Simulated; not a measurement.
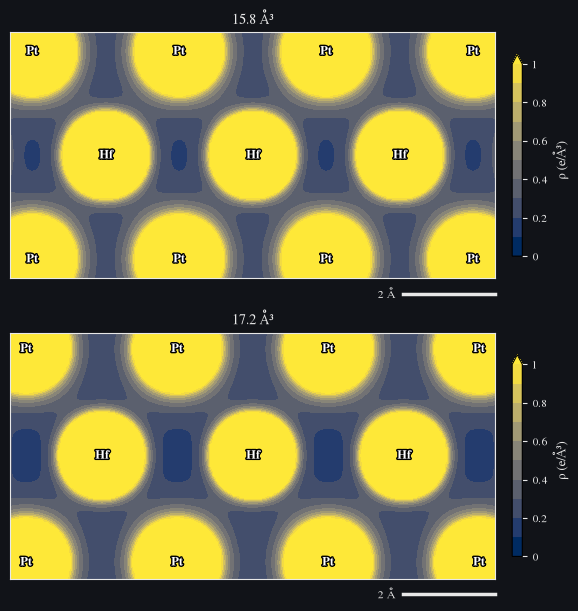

HfPt. The valence pseudo-density of cells scaled evenly to different volumes (given per atom above each panel), on the (101̄) plane of each (indices in the axes of the cell below), at one length scale and on one colour scale.

Theory: DFT, PBEsol, PAW with the program's default frozen-core files, scalar-relativistic.

Core electrons are frozen (PAW), and the valence fields are smoothed inside the atomic spheres.

The largest cell:

```yaml
crystal:
  lattice:
    - [3.25139, 0.00000, 0.00000]
    - [0.00000, 3.25139, 0.00000]
    - [0.00000, 0.00000, 3.25139]
  atoms:
    - { symbol: Hf, position: [0.00000, 0.00000, 0.00000] }
    - { symbol: Pt, position: [0.50000, 0.50000, 0.50000] }
```

| volume (Å³/atom) | Hf–Pt contact in the plane (Å) | ρ at its midpoint (e/Å³) | pressure (GPa) | 
| --- | --- | --- | --- |
| 15.84 | 2.740 | 0.375 | 30.2 | 
| 16.85 | 2.797 | ? | ? | 
| 17.19 | 2.816 | 0.334 | 8.5 | 

What values belong in the row with question marks?

Over the known rows ln ρ falls by 1.52 per Å of Hf–Pt distance (the line through the two), which gives 0.344 e/Å³ at 2.797 Å; the calculation gives 0.344 e/Å³. For the pressure, a straight line in volume between the neighbouring rows gives 14.0 GPa; the calculation gives 13.1, lower because pressure rises ever faster on compression.

Cost: 3 timed runs behind this (inputs of 2 atoms) took 3.7 to 13 s of wall time each, on one thread of Intel Xeon 6975P-C (Granite Rapids). Launch command: `dft run input.yaml --threads 1 --pin off --max-ram 3072MiB --backend cpu --events-out ev --progress --plain --runs-dir out`. The hosts were shared with other jobs. The program was a development build.
